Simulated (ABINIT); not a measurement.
Electronic-structure run of MgO2 (part 3 of 3)

The same run, continued: MgO2 (R-3m, 3 atoms in the cell); Kohn-Sham DFT of a periodic cell, TB-mBJ, JTH PAW LDA v2.0, no spin polarisation (ABINIT 10.8.3); cutoff 761.92 eV, 8×8×8 k-mesh, fermi-dirac of 0.05 eV. The structure derives from a Materials Project entry.

Geometry of the input (Å; fractional positions):
```
1.6048  0.9265  3.4940
-1.6048  0.9265  3.4940
0.0000  -1.8530  3.4940
Mg 0.0000  0.0000  0.0000
O  0.5712  0.5712  0.5712
O  0.4288  0.4288  0.4288
```

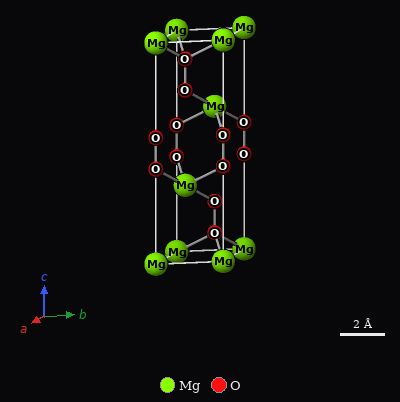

Figure 1. The structure as given in the input (ball-and-stick view of the cell 3 times as large as that of the calculation, set on its symmetry axes, seen slightly off an axis). An atom can appear more than once, as a periodic image.

The program's output, continued:
```
 cartesian coordinates (angstrom) at end:
    1      0.00000000000000     0.00000000000000     0.00000000000000
    2      0.00000000000000     0.00000000000000     5.98742894319966
    3      0.00000000000000     0.00000000000000     4.49450767459973
 length scales=  7.473757070600  7.473757070600  7.473757070600 bohr
              =  3.954941918904  3.954941918904  3.954941918904 angstroms
 Eigenvalues (   eV  ) for nkpt=  20  k points:
 kpt#   1, nband= 21, wtk=  1.00000, kpt=  0.0000  0.0000  0.0000 (reduced coord)
 -71.75576  -35.28130  -35.26144  -35.26144  -16.68924  -10.68801   -0.75838    2.00144
   2.00144    4.47874    4.47874   12.91075   13.48472   21.20134   23.34631   23.54747
  23.54747   25.33774   25.33774   28.82288   30.79526
 kpt#   2, nband= 21, wtk=  1.00000, kpt=  0.0455  0.0000  0.0000 (reduced coord)
 -71.75573  -35.28123  -35.26196  -35.26155  -16.68162  -10.69264   -0.74723    1.96282
   1.99668    4.47085    4.47131   12.88088   13.57814   21.20497   23.36022   23.38916
  23.60574   25.25427   25.35574   29.04344   30.79270
 kpt#   3, nband= 21, wtk=  1.00000, kpt=  0.0909  0.0000  0.0000 (reduced coord)
 -71.75566  -35.28100  -35.26347  -35.26186  -16.65943  -10.70603   -0.71441    1.85083
   1.98229    4.44962    4.44989   12.81823   13.82468   21.21560   22.92191   23.48053
  23.77948   25.01928   25.40789   29.52687   30.90633
 kpt#   4, nband= 21, wtk=  1.00000, kpt=  0.1364  0.0000  0.0000 (reduced coord)
 -71.75555  -35.28064  -35.26585  -35.26235  -16.62419  -10.72718   -0.66270    1.67789
   1.95979    4.41598    4.42025   12.74635   14.18280   21.22989   22.36894   23.61687
  24.06513   24.69150   25.48944   29.78119   31.35911
 kpt#   5, nband= 21, wtk=  1.00000, kpt=  0.1818  0.0000  0.0000 (reduced coord)
 -71.75540  -35.28020  -35.26888  -35.26297  -16.57841  -10.75456   -0.59627    1.46177
   1.93104    4.37288    4.38846   12.66603   14.62646   21.22406   21.83033   23.72848
  24.37253   24.45498   25.59517   29.72034   31.72240
 kpt#   6, nband= 21, wtk=  1.00000, kpt=  0.2273  0.0000  0.0000 (reduced coord)
 -71.75523  -35.27972  -35.27230  -35.26369  -16.52545  -10.78606   -0.51987    1.22125
   1.89870    4.32413    4.36107   12.57412   15.13111   21.04194   21.50831   23.66442
  24.23065   24.93060   25.72697   29.62459   32.19888
 kpt#   7, nband= 21, wtk=  1.00000, kpt=  0.2727  0.0000  0.0000 (reduced coord)
 -71.75505  -35.27939  -35.27571  -35.26443  -16.46943  -10.81935   -0.43798    0.97450
   1.86536    4.27370    4.34252   12.47130   15.66860   20.62220   21.48070   23.44293
  24.24637   25.42360   25.93296   29.63292   32.75197
 kpt#   8, nband= 21, wtk=  1.00000, kpt=  0.3182  0.0000  0.0000 (reduced coord)
 -71.75488  -35.28034  -35.27770  -35.26514  -16.41482  -10.85168   -0.35364    0.73656
   1.83383    4.22571    4.33491   12.36354   16.20704   20.19853   21.51569   23.24646
  24.23645   25.72949   26.39148   29.79983   33.17839
 kpt#   9, nband= 21, wtk=  1.00000, kpt=  0.3636  0.0000  0.0000 (reduced coord)
 -71.75474  -35.28295  -35.27767  -35.26577  -16.36618  -10.88040   -0.26768    0.51906
   1.80650    4.18393    4.33684   12.26100   16.71078   19.82515   21.55693   23.13345
  24.15674   25.86560   27.04714   30.10996   32.56761
 kpt#  10, nband= 21, wtk=  1.00000, kpt=  0.4091  0.0000  0.0000 (reduced coord)
 -71.75462  -35.28522  -35.27739  -35.26626  -16.32782  -10.90296   -0.17819    0.32883
   1.78541    4.15175    4.34424   12.17573   17.13991   19.51653   21.59321   23.10439
  24.03056   25.94542   27.72202   30.46376   32.15989
 kpt#  11, nband= 21, wtk=  1.00000, kpt=  0.4545  0.0000  0.0000 (reduced coord)
 -71.75455  -35.28670  -35.27719  -35.26656  -16.30325  -10.91742   -0.08103    0.16826
   1.77223    4.13146    4.35140   12.11915   17.44468   19.29570   21.61932   23.12718
  23.90862   25.99121   28.27239   30.68021   32.06497
 kpt#  12, nband= 21, wtk=  1.00000, kpt=  0.5000  0.0000  0.0000 (reduced coord)
 -71.75452  -35.28720  -35.27712  -35.26667  -16.29478  -10.92238    0.01502    0.05062
   1.76775    4.12449    4.35451   12.09920   17.55964   19.21070   21.62914   23.14650
  23.85544   26.00631   28.49801   30.72150   32.82940
 kpt#  13, nband= 21, wtk=  1.00000, kpt=  0.5000  0.0267 -0.0267 (reduced coord)
 -71.75451  -35.28695  -35.27710  -35.26711  -16.29219  -10.92435    0.02834    0.05465
   1.74531    4.10397    4.36027   12.09315   17.63587   19.20427   21.65533   23.13507
  23.84836   26.04796   28.07794   31.07667   32.11727
 kpt#  14, nband= 21, wtk=  1.00000, kpt=  0.5000  0.0534 -0.0534 (reduced coord)
 -71.75449  -35.28620  -35.27706  -35.26838  -16.28464  -10.93067    0.06585    0.06778
   1.68280    4.04582    4.37725   12.07419   17.85559   19.18317   21.72753   23.09920
  23.82036   26.19233   27.26785   31.32544   32.55136
 kpt#  15, nband= 21, wtk=  1.00000, kpt=  0.5000  0.0801 -0.0801 (reduced coord)
 -71.75445  -35.28501  -35.27700  -35.27035  -16.27289  -10.94251    0.08147    0.13181
   1.59274    3.95956    4.40482   12.04072   18.19164   19.14474   21.82456   23.03124
  23.76338   26.43503   26.48319   31.08566   33.16368
 kpt#  16, nband= 21, wtk=  1.00000, kpt=  0.5000  0.1068 -0.1068 (reduced coord)
 -71.75442  -35.28342  -35.27696  -35.27276  -16.25793  -10.96133    0.09773    0.21804
   1.49377    3.85984    4.44256   11.99067   18.59740   19.09042   21.90665   22.90978
  23.69404   25.72103   26.95684   30.75795   32.92867
 kpt#  17, nband= 21, wtk=  1.00000, kpt=  0.5000  0.1335 -0.1335 (reduced coord)
 -71.75438  -35.28151  -35.27695  -35.27532  -16.24127  -10.98907    0.11035    0.32312
   1.40503    3.76236    4.48938   11.92200   19.00323   19.02835   21.91801   22.69841
  23.66345   25.23786   27.62129   30.45340   33.25796
 kpt#  18, nband= 21, wtk=  1.00000, kpt=  0.5000  0.1602 -0.1602 (reduced coord)
 -71.75436  -35.27939  -35.27774  -35.27702  -16.22449  -11.02752    0.11737    0.44305
   1.34274    3.68233    4.54395   11.83348   18.97162   19.31190   21.81341   22.39868
  23.72542   25.06303   28.45806   30.20934   33.17763
 kpt#  19, nband= 21, wtk=  1.00000, kpt=  0.5000  0.1869 -0.1869 (reduced coord)
 -71.75437  -35.27972  -35.27723  -35.27711  -16.20923  -11.07792    0.12201    0.57329
   1.31472    3.63255    4.60503   11.72453   18.93571   19.40531   21.59508   22.11881
  23.88989   25.16904   29.42750   30.04506   32.99672
 kpt#  20, nband= 21, wtk=  1.00000, kpt=  0.5000  0.2135 -0.2135 (reduced coord)
 -71.75440  -35.28099  -35.27748  -35.27486  -16.19679  -11.14062    0.13351    0.70918
   1.32069    3.62286    4.67112   11.59618   18.93562   19.20745   21.30105   21.98853
  24.12923   25.44022   29.96808   30.46267   32.32611

== END DATASET(S) ==============================================================
================================================================================

 -outvars: echo values of variables after computation  --------
            acell      7.4737570706E+00  7.4737570706E+00  7.4737570706E+00 Bohr
           etotal1    -7.9935832162E+01
            fcart1     9.9999999999E+99  9.9999999999E+99  9.9999999999E+99
                       9.9999999999E+99  9.9999999999E+99  9.9999999999E+99
                       9.9999999999E+99  9.9999999999E+99  9.9999999999E+99
            rprim      4.0576095620E-01  2.3426619730E-01  8.8344631710E-01
                      -4.0576095620E-01  2.3426619730E-01  8.8344631710E-01
                       0.0000000000E+00 -4.6853239460E-01  8.8344631710E-01
           strten1     9.9999999999E+99  9.9999999999E+99  9.9999999999E+99
                       9.9999999999E+99  9.9999999999E+99  9.9999999999E+99
           xangst      0.0000000000E+00  0.0000000000E+00  0.0000000000E+00
                       3.6765577441E-18  4.4940232685E-17  5.9874289432E+00
                       1.4913381891E-19  1.3610805646E-17  4.4945076746E+00
             xred      0.0000000000E+00  0.0000000000E+00  0.0000000000E+00
                       5.7121400000E-01  5.7121400000E-01  5.7121400000E-01
                       4.2878600000E-01  4.2878600000E-01  4.2878600000E-01
 Calculation completed.
```

Key numbers:

```tsv
quantity	value
outcome	converged
space group (tolerance 0.01 Å)	R-3m (166)
electrons treated	22
Fermi energy	7.985 eV
gap on the k-point mesh	4.84 eV
gap on the band path	6.93 eV
wall time	9.1 min
peak memory	0.15 GiB
```

Hardware used: one thread of Arm Neoverse V2. The host was shared with other jobs.
